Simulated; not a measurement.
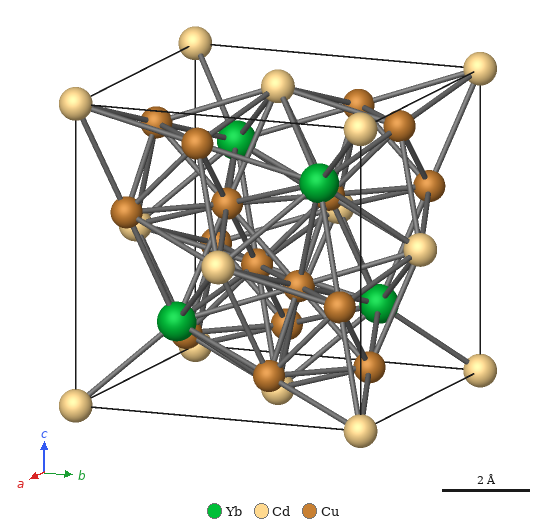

Crystal structure, ball-and-stick style, seen slightly off an axis. Atoms at the boundary of the conventional unit cell (the box) are drawn once for each face, edge or corner they touch.

The composition is YbCdCu$_{4}$.

Q: Describe the coordination of Cu.

A: Six Cu, three Yb and three Cd (about 2.5 Å to Cu, 3.0 Å to Yb, 3.0 Å to Cd).

Q: What kind of network do the bonds form?

A: The bonds build a three-dimensional framework.

The initial geometry was a structure as deposited in the Crystallography Open Database. Earlier steps of the study, as a rule a relaxation of our own, may have changed the cell and positions, so they can lie some per cent off the listed ones. The program was used for an electronic-structure calculation on it.

The PBE single point behind this (6 atoms in its input) took 0.46 s on 8 threads of AMD EPYC 9R45 (Zen 5), with a peak memory of 0.61 GiB. The host was shared, so the time is rough. The program was a development build.
